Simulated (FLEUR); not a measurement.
**Energy of CoPd along an even scaling of the cell**

System: CoPd (2 atoms in the cell).
Method: Kohn-Sham DFT of a periodic cell, LDA, all-electron, spin-polarised (FLEUR MaX-R8.1 (later development tree)).

The 5 runs differ only in the geometry, by an even scaling of the cell at fixed fractional positions. The structure derives from a Materials Project entry.

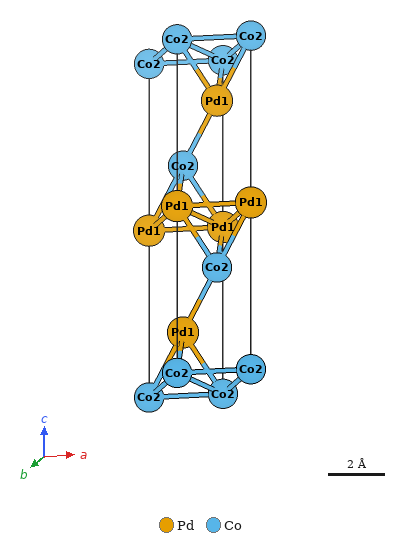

Figure 1. The structure of run 3 (ball-and-stick view of the cell 3 times as large as that of the calculation, set on its symmetry axes, seen at an oblique angle; atoms are numbered from 1 in the order of the input). An atom can appear more than once, as a periodic image.

### Input of run 3
```
<?xml version="1.0" encoding="UTF-8" standalone="no"?>
<fleurInput fleurInputVersion="0.39">
   <comment>
      CoPd                                                                                                
   </comment>
   <calculationSetup>
      <cutoffs Kmax="4.73" Gmax="14.7" GmaxXC="14.7" numbands="0"/>
      <scfLoop itmax="60" minDistance="0.00001" maxIterBroyd="15" imix="Anderson" alpha="0.05" precondParam="0.0" spinf="2.0" sdNocoIR="T"/>
      <coreElectrons ctail="T" frcor="F" kcrel="0" coretail_lmax="0"/>
      <xcFunctional name="vwn" relativisticCorrections="F"/>
      <magnetism jspins="2"/>
      <soc l_soc="F" theta="0.0" phi="0.0" spav="F"/>
      <expertModes spex="0" secvar="F"/>
      <geometryOptimization l_f="F" forcealpha="1.0" forcemix="BFGS" epsdisp="0.00001" epsforce="0.00001"/>
      <ldaU l_linMix="F" mixParam="0.05" spinf="1.0"/>
   </calculationSetup>
   <cell>
      <bzIntegration valenceElectrons="35.0" mode="hist" fermiSmearingEnergy="0.00183747">
         <kPointListSelection listName="default-1"/>
         <!-- k-points included here -->
         <xi:include xmlns:xi="http://www.w3.org/2001/XInclude" href="kpts.xml"> </xi:include>
      </bzIntegration>
      <!-- symmetry operations included here -->
      <xi:include xmlns:xi="http://www.w3.org/2001/XInclude" href="sym.xml"> </xi:include>
      <bulkLattice scale="1.0000000000">
         <bravaisMatrix>
            <row-1>    2.5434448726257783     1.4684585818867464     8.1143316344144960</row-1>
            <row-2>   -2.5434448726257783     1.4684585818867464     8.1143316344144960</row-2>
            <row-3>    0.0000000000000000    -2.9369171637734928     8.1143316344144960</row-3>
         </bravaisMatrix>
      </bulkLattice>
   </cell>
   <atomSpecies>
      <species name="Palladium (Pd)" element="Pd" atomicNumber="46">
         <mtSphere radius="2.28" gridPoints="781" logIncrement="0.016"/>
         <atomicCutoffs lmax="9" lnonsphr="9"/>
         <electronConfig flipSpins="F">
            <coreConfig>(1s1/2) (2s1/2) (2p1/2) (2p3/2) (3s1/2) (3p1/2) (3p3/2) (3d3/2) (3d5/2)</coreConfig>
            <valenceConfig>(4s1/2) (4p1/2) (4p3/2) (5s1/2) (4d3/2) (4d5/2)</valenceConfig>
            <stateOccupation state="(5s1/2)" spinUp="0.500000" spinDown="0.500000"/>
            <stateOccupation state="(4d3/2)" spinUp="1.800000" spinDown="1.800000"/>
            <stateOccupation state="(4d5/2)" spinUp="2.700000" spinDown="2.700000"/>
         </electronConfig>
         <energyParameters s="5" p="5" d="4" f="4"/>
         <lo type="SCLO" l="0" n="4" eDeriv="0"/>
         <lo type="SCLO" l="1" n="4" eDeriv="0"/>
         <lo type="SCLO" l="1" n="4" eDeriv="1"/>
         <lo type="SCLO" l="2" n="4" eDeriv="2"/>
         <lo type="SCLO" l="3" n="4" eDeriv="2"/>
      </species>
      <species name="Cobalt (Co2.000" element="Co" atomicNumber="27">
         <mtSphere radius="2.07" gridPoints="705" logIncrement="0.017"/>
         <atomicCutoffs lmax="9" lnonsphr="9"/>
         <electronConfig flipSpins="F">
            <coreConfig>(1s1/2) (2s1/2) (2p1/2) (2p3/2)</coreConfig>
            <valenceConfig>(3s1/2) (3p1/2) (3p3/2) (4s1/2) (3d3/2) (3d5/2)</valenceConfig>
            <stateOccupation state="(3d3/2)" spinUp="1.5" spinDown="1.3"/>
            <stateOccupation state="(3d5/2)" spinUp="3.0" spinDown="1.2"/>
         </electronConfig>
         <energyParameters s="4" p="4" d="3" f="4"/>
         <lo type="SCLO" l="0" n="3" eDeriv="0"/>
         <lo type="SCLO" l="1" n="3" eDeriv="0"/>
         <lo type="SCLO" l="1" n="3" eDeriv="1"/>
         <lo type="SCLO" l="2" n="3" eDeriv="2"/>
         <lo type="SCLO" l="3" n="4" eDeriv="2"/>
      </species>
   </atomSpecies>
   <atomGroups>
      <atomGroup species="Palladium (Pd)">
         <relPos label="                   1">1.000/2.000 1.000/2.000 1.000/2.000</relPos>
         <force calculate="T" relaxXYZ="TTT"/>
      </atomGroup>
      <atomGroup species="Cobalt (Co2.000">
         <relPos label="                   2">.0000000000 .0000000000 .0000000000</relPos>
         <force calculate="T" relaxXYZ="TTT"/>
      </atomGroup>
   </atomGroups>
   <output dos="F" band="F" slice="F">
      <checks vchk="F" cdinf="F"/>
      <bandDOS minEnergy="-.5*Htr" maxEnergy="0.5*Htr" sigma="0.015" storeEVData="T"/>
      <vacuumDOS vacdos="F" integ="F" star="F" nstars="0" locx1="0.0" locy1="0.0" locx2="0.0" locy2="0.0" nstm="0" tworkf="0.0"/>
      <unfoldingBand unfoldBand="F" supercellX="1" supercellY="1" supercellZ="1"/>
      <plotting iplot="0" polar="F">
         <plot TwoD="T" vec1="  1.0  0.0  0.0" vec2="  0.0  1.0  0.0" vec3="  0.0  0.0  1.0" zero="  0.0  0.0  0.0" file="plot"/>
      </plotting>
      <chargeDensitySlicing numkpt="0" minEigenval="0.0" maxEigenval="0.0" nnne="0" pallst="F"/>
      <specialOutput eonly="F"/>
      <moessbauerParams electricFieldGradient="T" isomerShift="T" coreHyperfine="T" valenceHyperfine="T"/>
      <magneticCircularDichroism mcd="F" energyLo="-10.0" energyUp="0.0"/>
   </output>
  <!-- We include the file relax.xml here to enable relaxations (see documentation) -->
  <xi:include xmlns:xi="http://www.w3.org/2001/XInclude" href="relax.xml"> <xi:fallback/> </xi:include>
</fleurInput>
```

Command:
```bash
inpgen -f crystal.txt -profile fastHighL; fleur_MPI
```

Run 2 has the same physical settings and fractional positions; its lattice vectors (Å) are:
```
   1.327743    0.766573    4.235886
  -1.327743    0.766573    4.235886
   0.000000   -1.533145    4.235886
```

### Results, with one run withheld

```tsv
run	volume per atom (Å³)	free energy per atom, from the lowest run given (meV)
1	12.665	0.00
2	12.934	?
3	13.473	56.69
4	14.012	121.03
5	14.281	159.27
```

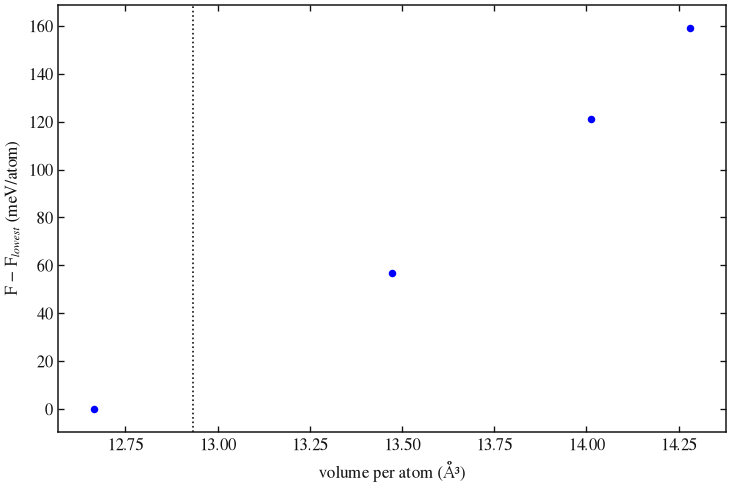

Figure 2. Free energy per atom of the runs given; the dotted line marks run 2.

Fit the runs given and predict run 2.

A quadratic polynomial in V^(−2/3) (the Birch–Murnaghan form), fitted to the 4 runs given, misses them by at most 0.09 meV per atom. With x = V^(−2/3) − 0.17565 Å⁻², it reads F = 68.441 − 12669 x + 5.3805e+05 x² (meV per atom). At run 2 it gives 12.83 meV per atom, and the run itself gives 12.59. The fit has no minimum inside this range.

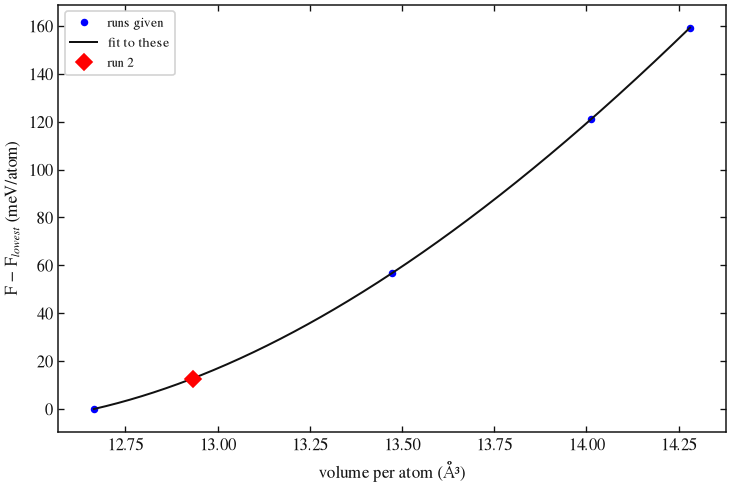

Figure 3. The fit and the withheld run.

### Output (run 2)
```
Welcome to FLEUR        (www.flapw.de)
      MaX-Release 8.1          (www.max-centre.eu)

 ========== k-point set info ==========
 Selected k-point list: default-1
 k-point list type: mesh
 11 x 11 x 11
 Number of k points: 146

 ------------Calculation Setup---------------------------
 Number of MPI-tasks      :            1
 Number of PE/node        :            1
 Number of OMP-threads    :            1
 Most efficient MPI parallelization for:
           1           2          73         146
 Additional eigenvalue parallelization possible
 Number of basis functions:          395
 Approximate size of matrices (H+S) per k-point:         0.002 GB
 --------------------------------------------------------

 Iteration:     1   Distance:      51.14630994 me/bohr^3

 Iteration:     2   Distance:      11.71974243 me/bohr^3

 Iteration:     3   Distance:      10.21896524 me/bohr^3

 Iteration:     4   Distance:       4.59798144 me/bohr^3

 Iteration:     5   Distance:       4.30869727 me/bohr^3

 Iteration:     6   Distance:       1.45687490 me/bohr^3

 Iteration:     7   Distance:       1.43862517 me/bohr^3

 Iteration:     8   Distance:       0.65754912 me/bohr^3

 Iteration:     9   Distance:       0.53929895 me/bohr^3

 Iteration:    10   Distance:       0.14482055 me/bohr^3

 Iteration:    11   Distance:       0.14372379 me/bohr^3

 Iteration:    12   Distance:       0.02931997 me/bohr^3

 Iteration:    13   Distance:       0.02803786 me/bohr^3

 Iteration:    14   Distance:       0.01133767 me/bohr^3

 Iteration:    15   Distance:       0.01039767 me/bohr^3

 Iteration:    16   Distance:       0.00678409 me/bohr^3

 Iteration:    17   Distance:       0.00525756 me/bohr^3

 Iteration:    18   Distance:       0.00143054 me/bohr^3

 Iteration:    19   Distance:       0.00080829 me/bohr^3

 Iteration:    20   Distance:       0.00069555 me/bohr^3

 Iteration:    21   Distance:       0.00067282 me/bohr^3

 Iteration:    22   Distance:       0.00010535 me/bohr^3

 Iteration:    23   Distance:       0.00003743 me/bohr^3

 Iteration:    24   Distance:       0.00002258 me/bohr^3

 Iteration:    25   Distance:       0.00000518 me/bohr^3

 ********************************************************************
 Run finished successfully
 Stop message:
   all done
 ********************************************************************
```

Run times: 5 timed runs behind this (LDA equation of state; inputs of 2 atoms) needed 5.9 to 7 min of wall time each (median 6.5 min), on one thread of Arm Neoverse V2. The hosts were shared, so the times are rough.
